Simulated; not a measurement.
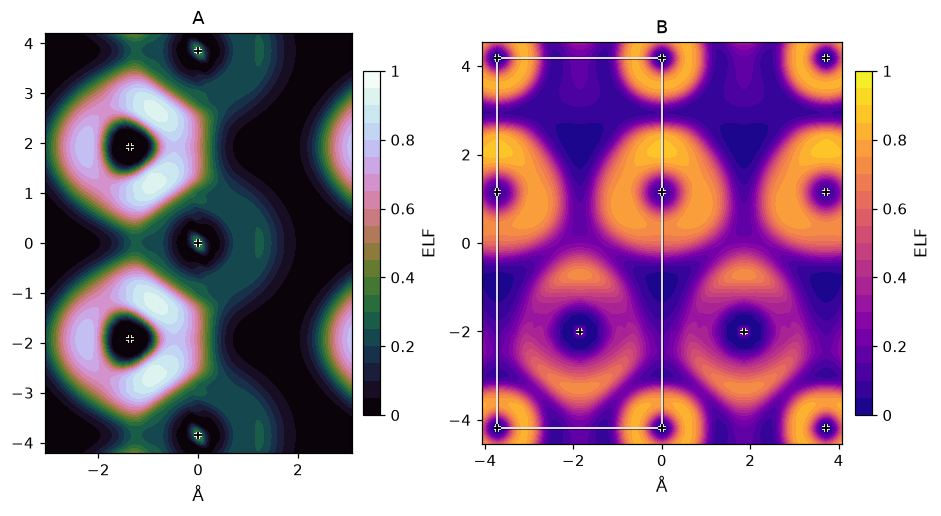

The ELF of 2 systems, each on a plane through atoms (crosses mark nuclei in the plane).

Level of theory: DFT r2SCAN, scalar-relativistic, plane waves, PAW.

System 1: ZrGeSe, the (010) plane of the conventional cell. Space group P4/nmm.

```xyz
6
Lattice="3.7186 0.0000 0.0000 0.0000 3.7186 0.0000 0.0000 0.0000 8.3750" Properties=species:S:1:pos:R:3 pbc="T T T"
Zr    0.0000    1.8593    2.1840
Zr    1.8593    0.0000    6.1910
Ge    0.0000    0.0000    0.0000
Ge    1.8593    1.8593    0.0000
Se    0.0000    1.8593    5.2164
Se    1.8593    0.0000    3.1586
```

System 2: GaP, the (011) plane of the conventional cell. Space group F-43m.

```xyz
8
Lattice="5.4505 0.0000 0.0000 0.0000 0.0000 -5.4505 0.0000 5.4505 0.0000" Properties=species:S:1:pos:R:3 pbc="T T T"
Ga    2.7252    0.0000   -2.7252
Ga    0.0000    2.7252   -2.7252
Ga    0.0000    0.0000    0.0000
Ga    2.7252    2.7252    0.0000
P     4.0879    1.3626   -4.0879
P     1.3626    4.0879   -4.0879
P     1.3626    1.3626   -1.3626
P     4.0879    4.0879   -1.3626
```

### Match each panel to its system.

Panel A is system 2, GaP: the plane holds Ga and P. Ga–P (2.36 Å): the ELF peaks at about 0.90 in the valence shell of P, 0.8 Å from its nucleus, and is about 0.80 at the midpoint. Panel B is system 1, ZrGeSe: the plane holds Zr, Ge and Se. Zr–Ge (2.87 Å): the ELF peaks at about 0.65 in the valence shell of Ge, 1.2 Å from its nucleus, and is about 0.45 at the midpoint.

Wall time of the runs: r2SCAN single point (2 atoms), 10 s on one thread of AMD EPYC (Zen 3); r2SCAN cell relaxation (6 atoms), 11 min on one thread of Arm Neoverse N1. Launch command: `dft run input.yaml --threads 1 --pin off --max-ram 2560MiB --backend cpu --events-out ev --progress --plain --runs-dir out`. Each time covers all that its run computed. The hosts were shared with other jobs. The program was a development build.
